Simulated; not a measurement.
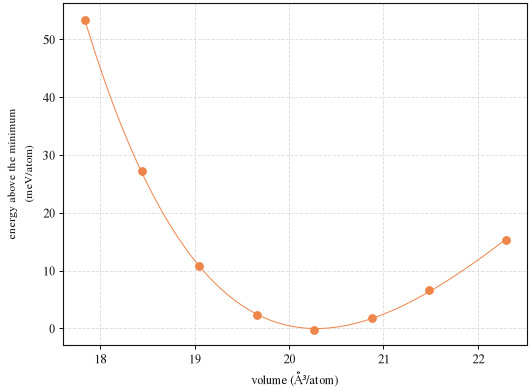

The figure shows the energy above the minimum against volume.

Calculation: third-order Birch-Murnaghan fit to density functional energies at scaled volumes of the given relaxed cell, shape and atoms relaxed at each volume; energies count from the fitted minimum; plane waves with PAW datasets, Γ-centred k mesh. Level: PBE with D3(BJ), no spin polarisation.

**For which of these solids was it computed?**
A. LiAlH₄, P2_1/c (No. 14)
B. C, R-3m (No. 166)
C. ZrS₃, P2_1/m (No. 11)
D. PtSe₂, P-3m1 (No. 164)

C, ZrS₃: energy above the minimum from −0.2 meV/atom to 53.4 meV/atom, V0 20.29 Å³/atom, B0 36.3 GPa. The others give: LiAlH₄, energy above the minimum from 0.0 meV/atom to 8.2 meV/atom, V0 9.742 Å³/atom, B0 15.9 GPa; C, energy above the minimum from 0.0 meV/atom to 22.7 meV/atom, V0 8.813 Å³/atom, B0 34.2 GPa; PtSe₂, energy above the minimum from −0.2 meV/atom to 79.9 meV/atom, V0 19.82 Å³/atom, B0 54.3 GPa.

For C, limits of the calculation: a crossing between the sampled k points may be missed; coarse k mesh; pressure derivative unusual.

For PtSe₂, limits of the calculation: pressure derivative unusual.

For ZrS₃, limits of the calculation: a crossing between the sampled k points may be missed; pressure derivative unusual.

Wall time of the runs with 2 to 24 atoms in the input, where recorded: PBE+D3(BJ) fixed-volume relaxation (28 runs), 7 s to 2.7 min each; PBE+D3(BJ) cell relaxation (4 runs), 5.8 s to 1.7 min each. They ran on 1 to 4 threads of various AMD EPYC, Arm Neoverse and Intel Xeon processors. The times give a sense of scale, and aren't a controlled comparison. The hosts were shared, and the program was a development build.
